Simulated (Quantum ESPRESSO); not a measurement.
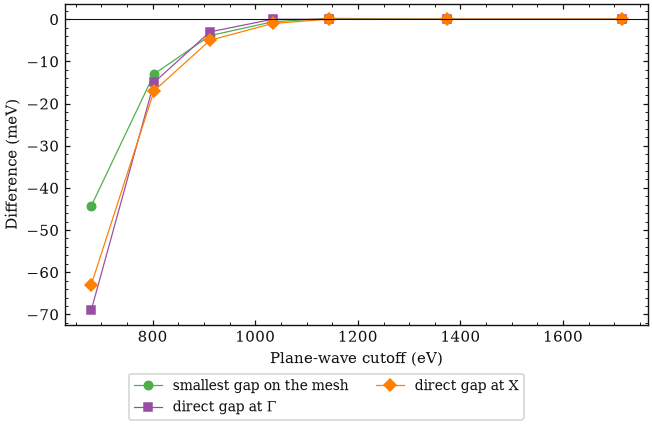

Gaps of rocksalt MgTe, space group Fm-3m, 2 atoms in the primitive cell (cubic a = 5.945 Å) as the plane-wave cutoff is raised, all else fixed but the density cutoff, which follows it. The plot shows differences from the last run. Method: PBE, unnamed-code NC SR PBE, no spin polarisation, no spin-orbit coupling, 8×8×8 k mesh, Fermi-Dirac smearing of 0.14 eV (Quantum ESPRESSO).

Q: Which plane-wave cutoff is enough for 10 meV?

A: The smallest gap on the mesh starts −44 meV from the last run and stays within 10 meV of it from 911.6 eV on. The direct gap at Γ starts −69 meV from the last run and stays within 10 meV of it from 911.6 eV on. The direct gap at X starts −63 meV from the last run and stays within 10 meV of it from 911.6 eV on.

| plane-wave cutoff | smallest gap on the mesh (eV) | direct gap at Γ (eV) | direct gap at X (eV) |
| --- | --- | --- | --- |
| 680.3 eV | 0.409 | 2.127 | 2.204 |
| 802.7 eV | 0.440 | 2.181 | 2.250 |
| 911.6 eV | 0.449 | 2.193 | 2.262 |
| 1034 eV | 0.452 | 2.196 | 2.266 |
| 1143 eV | 0.453 | 2.196 | 2.267 |
| 1374 eV | 0.453 | 2.196 | 2.267 |
| 1714 eV | 0.453 | 2.196 | 2.267 |

Spin-orbit coupling is left out, which matters for Te. LDA, GGA and most meta-GGA functionals understate gaps. The usual form of MgTe is wurtzite or NiAs-type.

Cost: 7 timed runs behind this (PBE single point; inputs of 2 atoms) needed 21 to 97 s of wall time each (median 44 s), on one thread of Intel Xeon Platinum 8488C (Sapphire Rapids). Launch command: `OMP_NUM_THREADS=1 pw.x -in pw.in > pw.out`. The hosts were shared, so the times are rough. Quantum ESPRESSO was version 7.5.
